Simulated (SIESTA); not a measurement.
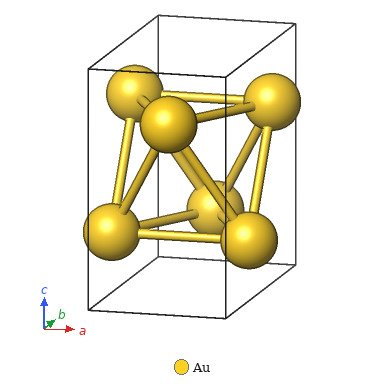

System: Au, space group Cmcm (No. 63). The picture shows the conventional cell.

Structure:
```
CELL_PARAMETERS angstrom
1.41131 -2.55593 0.00000
1.41131 2.55593 0.00000
0.00000 0.00000 4.89317
ATOMIC_POSITIONS crystal
Au 0.33467 0.66533 0.25000
Au 0.66533 0.33467 0.75000
```

Method: DFT in numerical atomic orbitals with pseudopotentials, no spin polarisation; energies at scaled volumes of the given cell, shape and fractions fixed, counted from the fit's minimum, third-order Birch-Murnaghan fit (SIESTA 5.4.2). Level: PBEsol.

- k mesh: 11×11×6
- occupations: Fermi–Dirac
- smearing width: 0.05 eV
- potentials: PseudoDojo 0.4 standard, converted to PSML, two zetas on semicore shells
- program settings: basis DZP, mesh cutoff 800 Ry

What does the calculation give for the energy and pressure against volume? The volume takes the values 16.59, 16.94, 17.30, 17.65, 18.00, 18.36, 18.71 Å³/atom.

A third-order Birch–Murnaghan fit gives V0 = 17.22 Å³/atom, B0 = 169 GPa and B′ = 5.4. The energy is 13.22 meV/atom at volume 16.59 Å³/atom and 56.64 meV/atom at 18.71 Å³/atom; the lowest computed point is at volume 17.30 Å³/atom (0.14 meV/atom). The pressure falls from 6.96 GPa at volume 16.59 Å³/atom to −11.18 GPa at 18.71 Å³/atom, and changes sign near 17.23 Å³/atom.

```json
{"volume (Å³/atom)": "16.59", "energy (meV/atom)": "13.22", "pressure (GPa)": "6.96"}
{"volume (Å³/atom)": "16.94", "energy (meV/atom)": "2.46", "pressure (GPa)": "2.91"}
{"volume (Å³/atom)": "17.30", "energy (meV/atom)": "0.14", "pressure (GPa)": "-0.72"}
{"volume (Å³/atom)": "17.65", "energy (meV/atom)": "5.34", "pressure (GPa)": "-3.90"}
{"volume (Å³/atom)": "18.00", "energy (meV/atom)": "16.98", "pressure (GPa)": "-6.60"}
{"volume (Å³/atom)": "18.36", "energy (meV/atom)": "34.26", "pressure (GPa)": "-9.06"}
{"volume (Å³/atom)": "18.71", "energy (meV/atom)": "56.64", "pressure (GPa)": "-11.18"}
```

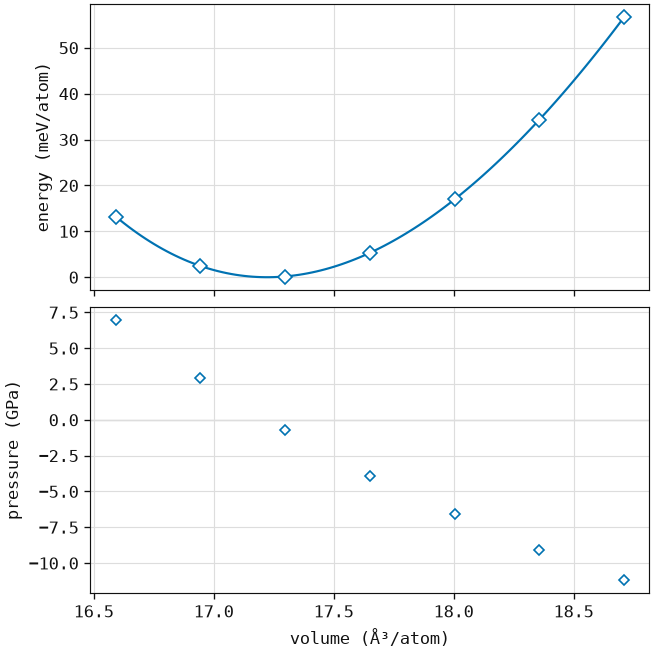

Note: mulliken charges mean little with such far-reaching orbitals; short basis over semicore shells; spin-orbit coupling left out, heavy elements; the atomic fractions, and in a volume scan the shape, are frozen while scaling, which makes layered, chain and framework solids too stiff.

Timing: a run of the PBEsol equation of state behind this (2 atoms in its input) took 5.4 min (wall time) on one thread of Intel Xeon Platinum 8259CL (Skylake/Cascade Lake). The host was shared with other jobs, which can slow a run.
